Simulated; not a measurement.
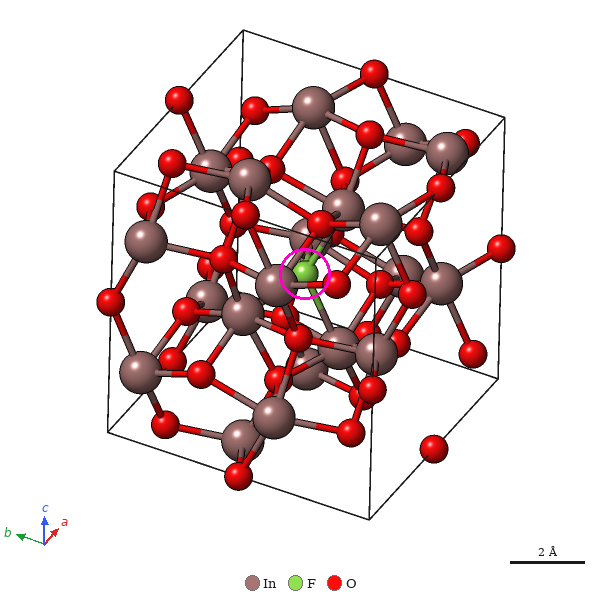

Ball-and-stick drawing of the structure, looking from a general direction. The supercell is drawn as a box. The host is In2O3, in a cell of 40 sites, and the cell carries a charge of -1. A ring marks the defect's site.

> How does this supercell depart from the perfect host?

Fluorine on an oxygen site (a substitutional impurity). It is bonded to four In at about 2.2 to 2.5 Å.

The atoms were relaxed in the host's cell with DFT PBE, scalar-relativistic, plane waves, PAW.

Run time: the PBE relaxation behind this took 29 s of wall time on 4 threads of Intel Xeon Platinum 8375C (Ice Lake). Shared machine; development build.
